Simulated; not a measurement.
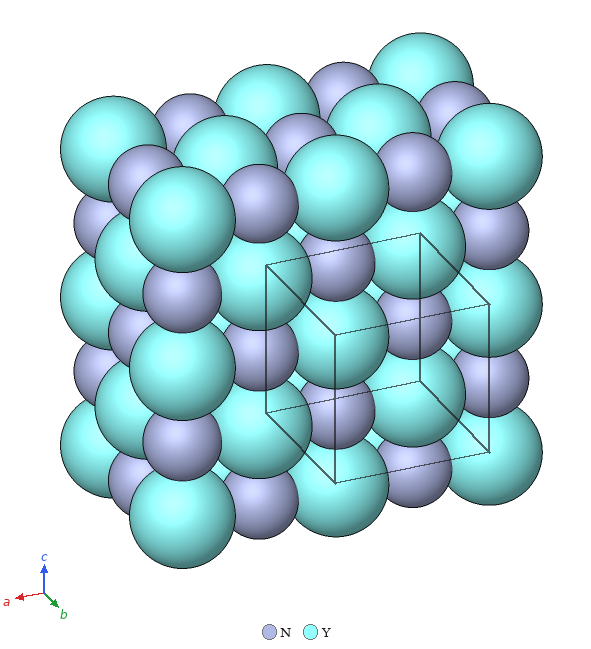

Space-filling representation of a periodic structure, projected from a general direction. One drawn cell (a repeat of the simulation cell) is drawn solid; the view covers 2×1×2 cells. Cell: a = 4.877 Å, b = 4.877 Å, c = 4.828 Å, α = 90.00°, β = 90.00°, γ = 90.00°.

Chemical formula YN. Strictly the space group is I4/mmm (No. 139, within 0.01 Å). It is a distorted form of a face-centred cubic structure, space group Fm-3m (No. 225) within 0.25 Å: rock salt (NaCl type). Counting shared atoms by their share gives 4 Y, 4 N, or 8 atoms. The neighbours of N are six Y in an octahedral arrangement at about 2.4 Å. Y sits among six N in an octahedral arrangement at about 2.4 Å.

The structure comes from a structure as deposited in the Crystallography Open Database. The cell was then strained or its atoms displaced on purpose. A calculation with the program used it as input.

At this level of theory the cell isn't at rest (stretched, at -4 GPa), so its distances can differ from those at equilibrium, the more so the softer the solid.

Run time: the run behind this (2 atoms in its input) took 11 s of wall time on one thread of Arm Neoverse V1, with a peak memory of 0.43 GiB. Launch command: `dft run input.yaml --threads 1 --pin off --max-ram 3072MiB --backend cpu --events-out ev --progress --plain --runs-dir out`. The host was shared with other jobs. The program was a development build.
